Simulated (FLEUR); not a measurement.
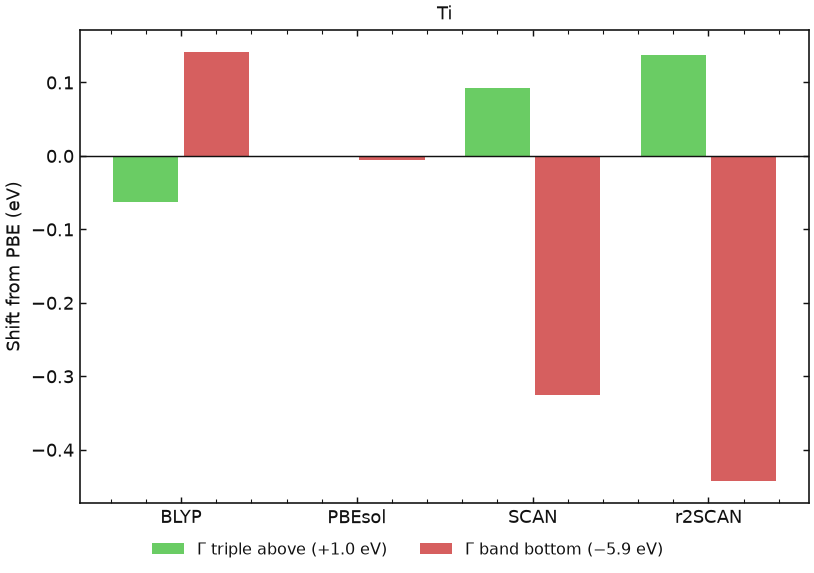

Levels near the Fermi level of bcc Ti, space group Im-3m (No. 229), 1 atom in the primitive cell (cubic a = 3.282 Å), a metal, by five methods on one cell, as shifts from PBE. Each level is counted from the Fermi level of its run and named by k point, degeneracy (spin aside) and side; the legend gives its PBE energy; the band bottom is the lowest valence level above the core-like shells.

**Which method departs most from PBE, and how?**

r2SCAN: it moves Γ triple above by +0.14 eV and Γ band bottom by −0.44 eV.

**How does the occupied bandwidth compare?**

The Fermi level lies 5.75 eV (BLYP), 5.89 eV (PBE), 5.89 eV (PBEsol), 6.21 eV (SCAN) and 6.33 eV (r2SCAN) above the band bottom.

```
method  Γ triple above (eV)  Γ band bottom (eV)
  BLYP                 0.92               −5.75
   PBE                 0.98               −5.89
PBEsol                 0.98               −5.89
  SCAN                 1.08               −6.21
r2SCAN                 1.12               −6.33
```

Settings. BLYP: all-electron, 11×11×11 k mesh, Fermi-Dirac smearing of 0.05 eV (FLEUR MaX-R8.1 (later development tree)). PBE: all-electron, 11×11×11 k mesh, Fermi-Dirac smearing of 0.05 eV (FLEUR). PBEsol: all-electron, 11×11×11 k mesh, Fermi-Dirac smearing of 0.05 eV (FLEUR). SCAN: all-electron, 11×11×11 k mesh, Fermi-Dirac smearing of 0.05 eV (FLEUR). r2SCAN: all-electron, 11×11×11 k mesh, Fermi-Dirac smearing of 0.05 eV (FLEUR). No run carries moments or holds spin-orbit coupling.

With so many states at the Fermi level a magnetic or distorted state may lie lower. This isn't the form of Ti at room conditions, which is hcp. SCAN and r2SCAN: the meta-GGA is that of a development version, with a GGA for the radial functions and cores and without core tails. The Fermi levels are those of this mesh and smearing.

Wall times: BLYP band structure, 9.2 s; PBEsol band structure, 11 s; PBE single point, 12 s; SCAN band structure, 14 s; r2SCAN band structure, 15 s. They ran on one thread of various Arm Neoverse and Intel Xeon processors. Launch command of the longest: `inpgen -f crystal.txt -profile fastHighL; fleur_MPI; fleur_MPI (bands)`. This isn't a like-for-like benchmark. The hosts were shared, so the times are rough.
